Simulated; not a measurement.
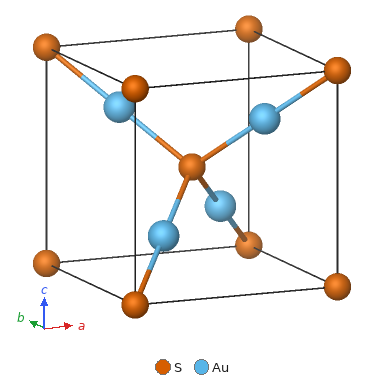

System: Au₂S, space group Pn-3m (No. 224). The picture shows the conventional cell.

Structure:
```xyz
6
Lattice="5.2782 0.0000 0.0000 0.0000 5.2782 0.0000 0.0000 0.0000 5.2782" Properties=species:S:1:pos:R:3 pbc="T T T"
S     0.0000    0.0000    0.0000
S     2.6391    2.6391    2.6391
Au    1.3196    1.3196    1.3196
Au    1.3196    3.9587    3.9587
Au    3.9587    3.9587    1.3196
Au    3.9587    1.3196    3.9587
```

Calculation: volume, enthalpy and cell of a crystal along a series of hydrostatic pressures at zero temperature, keeping its symmetry; changes are against the given cell; the k mesh follows the cell and the gap; plane waves with PAW datasets, Γ-centred k mesh. Level: r2SCAN, no spin polarisation.

- wave cutoff: 500 eV
- occupations: Gaussian
- k mesh at zero pressure: 6×6×6
- smearing width at zero pressure: 0.02 eV

What does the calculation give for the volume change and band gap against applied pressure? The applied pressure takes the values −2, 0, 2, 5, 10, 20, 40 GPa.

The volume change falls from 2.70 % at applied pressure −2 GPa to −23.10 % at 40 GPa. The band gap stays open and runs from 2.356 eV at applied pressure −2 GPa to 1.059 eV at 40 GPa, with its largest value, 2.432 eV, at 0 GPa.

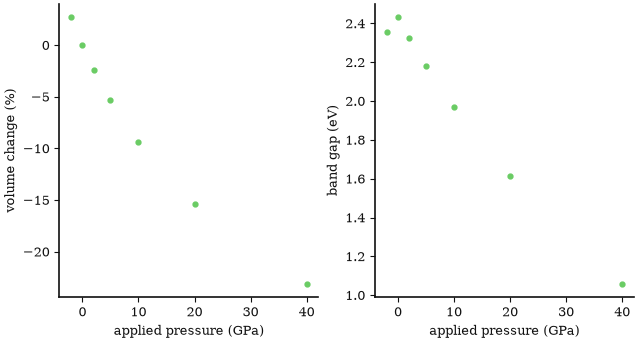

Cost: 7 timed runs behind this (inputs of 6 atoms) took 48 to 79 s of wall time each (median 64 s), on one thread of Intel Xeon at 2.7 GHz. For example: r2SCAN cell relaxation, 64 s. Launch command: `dft run input.yaml --threads 1 --pin off --max-ram 2560MiB --backend cpu --events-out ev --progress --plain --runs-dir out`. The hosts were shared, so the times are rough. The program was a development build.
